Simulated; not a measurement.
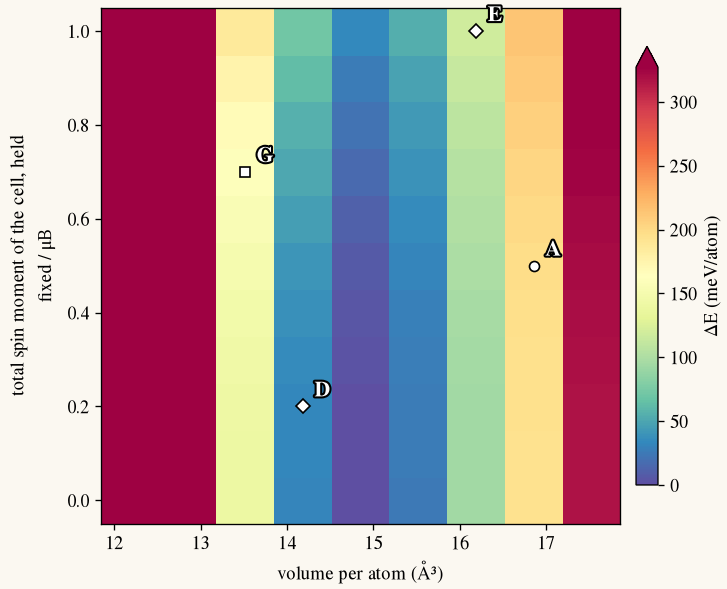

Pt (P6_3/mmc, No. 194; 2 atoms in the cell). The energy is mapped over volume and a fixed ferromagnetic moment. First axis: volume per atom. Second axis: total spin moment of the cell, held fixed. Nothing is relaxed (shape and fractional coordinates fixed). The grid has 9 × 11 points. Points are written as (first, second). Energies are in meV/atom, from the lowest grid point. The moment is held fixed and parallel; antiferromagnetic orders weren't tried. These are results of an electronic-structure code, DFT LDA, scalar-relativistic, plane waves, PAW, not measurements. Settings: cutoff 420 eV, k-mesh 21×21×10 in the order of the run's cell vectors, gaussian smearing 0.15 eV.

In the figure: one coloured cell a grid point, one colour for all values above the top of the scale, lettered points.

Q: What kind of point is each of A, G: minimum, saddle, maximum or slope?

A: A: on a slope; G: on a slope. (In these two coordinates alone; a stationary point may lie a little off the grid point.)

Q: Rank the lettered points by energy, lowest first.

A: D (33 meV/atom), E (118 meV/atom), G (161 meV/atom), A (198 meV/atom).

PAW datasets: the set soft_1.

Run time: the run behind this (2 atoms in its input) took 8.7 min (wall time) on 2 threads of Intel Xeon 6975P-C (Granite Rapids). The command was `dft run input.yaml --threads 2 --pin off --max-ram 4096MiB --backend cpu --events-out ev --progress --plain --runs-dir out`. The host was shared with other jobs. The program was a development build.
